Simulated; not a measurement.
System: AlNi3 (interface cell).

Input file:

```
crystal:
  lattice:
    - [3.5666788375, 0.0, 0.0]
    - [0.0, 3.5666788375, 0.0]
    - [0.0, 0.0, 14.2667153499]
  atoms:
    - { symbol: Al, position: [0.0, 0.0, 0.0] }
    - { symbol: Ni, position: [0.0, 0.5, 0.125], spin: 0.3 }
    - { symbol: Ni, position: [0.5, 0.0, 0.125], spin: 0.3 }
    - { symbol: Ni, position: [0.5, 0.5, 0.0], spin: 0.3 }
    - { symbol: Al, position: [0.0, 0.0, 0.25] }
    - { symbol: Ni, position: [0.0, 0.5, 0.375], spin: 0.3 }
    - { symbol: Ni, position: [0.5, 0.0, 0.375], spin: 0.3 }
    - { symbol: Ni, position: [0.5, 0.5, 0.25], spin: 0.3 }
    - { symbol: Ni, position: [0.0, 0.0, 0.5], spin: 0.3 }
    - { symbol: Ni, position: [0.0, 0.5, 0.625], spin: 0.3 }
    - { symbol: Al, position: [0.5, 0.0, 0.625] }
    - { symbol: Ni, position: [0.5, 0.5, 0.5], spin: 0.3 }
    - { symbol: Ni, position: [0.0, 0.0, 0.75], spin: 0.3 }
    - { symbol: Ni, position: [0.0, 0.5, 0.875], spin: 0.3 }
    - { symbol: Al, position: [0.5, 0.0, 0.875] }
    - { symbol: Ni, position: [0.5, 0.5, 0.75], spin: 0.3 }
basis:
  ecutwfc: 420
kpoints:
  mp_grid: { grid: [10, 10, 3] }
hamiltonian:
  xc: pbe
scf:
  occupations: { method: gaussian, width: 0.1 }
  lower_state_search: "off"
output:
  forces: true
  stress: true
  eigenvalues: true
  populations: true
  write_density: true
  write_potential: true
  elf: true
  volumetric_format: npy
magnetization:
  spin_polarized: true
relax:
  adjacent_minimum: "off"
  f_tol: 0.02
  max_steps: 45
  cell: { fix: [a, b, alpha, beta, gamma], stress_tol: 0.1 }
```

Launched as:

```sh
dft run input.yaml --threads 4 --pin off --max-ram 12288MiB --backend cpu --events-out ev --progress --plain --runs-dir out
```

The fields are those of the relaxed geometry.

Spin-polarised.

Level of theory: DFT PBE, scalar-relativistic, plane waves, PAW.

> Predict the valence pseudo-density, electron localisation function and spin density between the atoms.

Al–Ni (2.52 Å): ρ at the midpoint is about 0.29 e/Å³; the ELF is about 0.40 at the midpoint.
Ni–Ni (2.52 Å): the density is about 0.31 e/Å³ at the midpoint; the ELF is about 0.25 at the midpoint; no localised pair shows between them.
The largest spin moments sit on Ni: +0.3 μB (×4) in one cell of 16 atoms: parallel main moments (a ferromagnetic arrangement) in this solution. The cell of the calculation (16 atoms) carries 2.3 μB of net spin moment.

> Does the calculation give a band gap?

It is gapless in this calculation (a metal or semimetal).

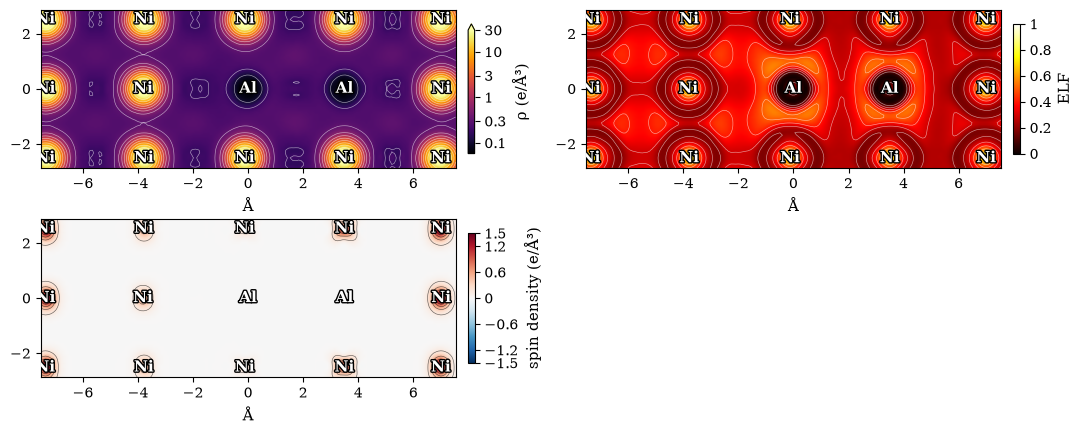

Computed valence pseudo-density, electron localisation function and spin density on the (110) plane of the calculation cell, in this order. 

In a PAW calculation such maps are meaningful between the atoms, not at the nuclei.
